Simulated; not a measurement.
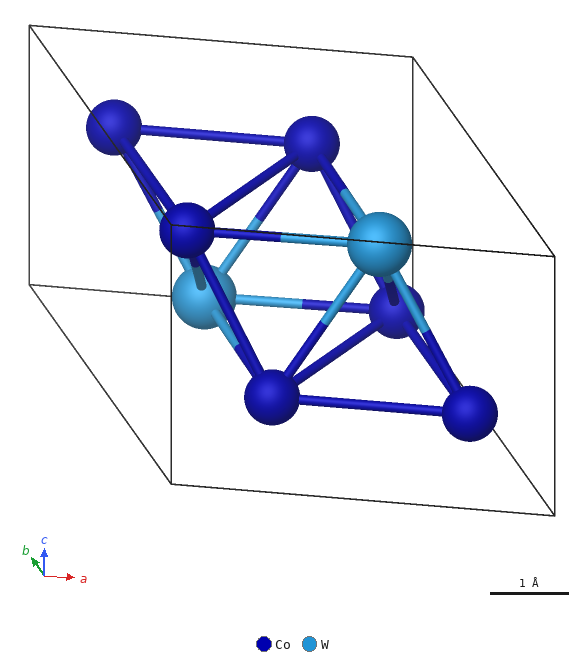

Phonons of a crystal of Co3W, space group P6₃/mmc (No. 194), at the zone centre. The picture is a ball-and-stick view of the cell of the calculation, seen from a free direction.

Theory: DFT LDA, scalar-relativistic, plane waves, PAW. Set-up: plane-wave cutoff 420 eV; k-point mesh 12 × 12 × 10; occupations fermi dirac; smearing width 0.15 eV; no spin polarisation.

The frequencies depend somewhat on the k-mesh and the smearing.

Q: Which optical modes does it have, at what frequencies, and is it stable there?

A: The calculation's cell holds 8 atoms, so there are 21 optical modes, in 14 levels. The optical modes span 3E₂g + 2B₁g + A₂u + 2E₁u + A₂g + E₁g + B₁u + E₂u + B₂u + A₁g. No level is unstable.

| level | symmetry | frequency (cm⁻¹) | activity |
| --- | --- | --- | --- |
| 1 | E₂g | 113 | Raman-active |
| 2 | B₁g | 120 | silent |
| 3 | A₂u | 190 | infrared-active |
| 4 | E₁u | 202 | infrared-active |
| 5 | A₂g | 203 | silent |
| 6 | E₂g | 217 | Raman-active |
| 7 | E₁g | 221 | Raman-active |
| 8 | B₁u | 270 | silent |
| 9 | E₁u | 276 | infrared-active |
| 10 | E₂u | 282 | silent |
| 11 | E₂g | 286 | Raman-active |
| 12 | B₂u | 299 | silent |
| 13 | A₁g | 308 | Raman-active |
| 14 | B₁g | 311 | silent |

In this calculation the crystal has no gap, so free carriers would screen its infrared response.

The displacement patterns (one member of each degenerate set), 6 of the levels:

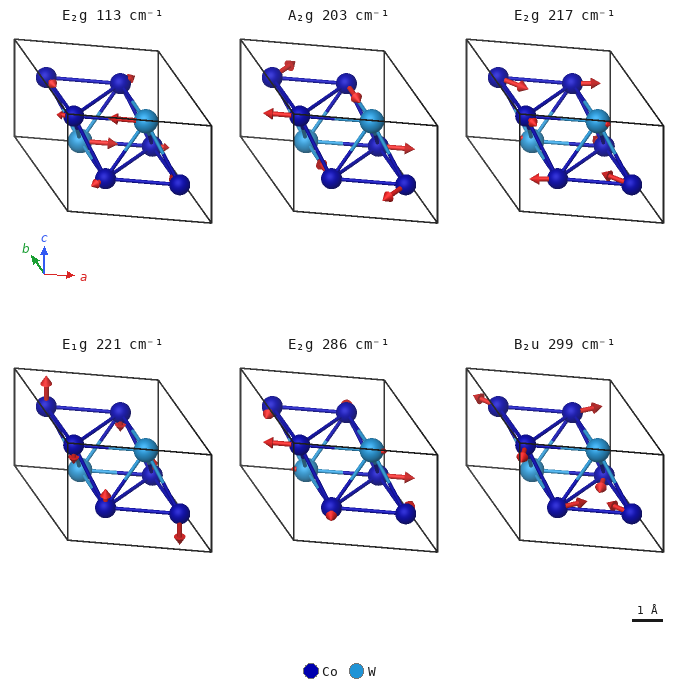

Limits of the set-up: an element that often carries a moment was run without spin polarisation.

Time and hardware: the LDA phonon run behind this took 4 min on 4 threads of virtual AMD Turin (Zen 5), with a peak memory of 5.4 GiB. Launch command: `dft run input.yaml --threads 4 --pin off --max-ram 12288MiB --backend cpu --events-out ev --progress --plain --runs-dir out`. The host was shared, and the program was a development build.
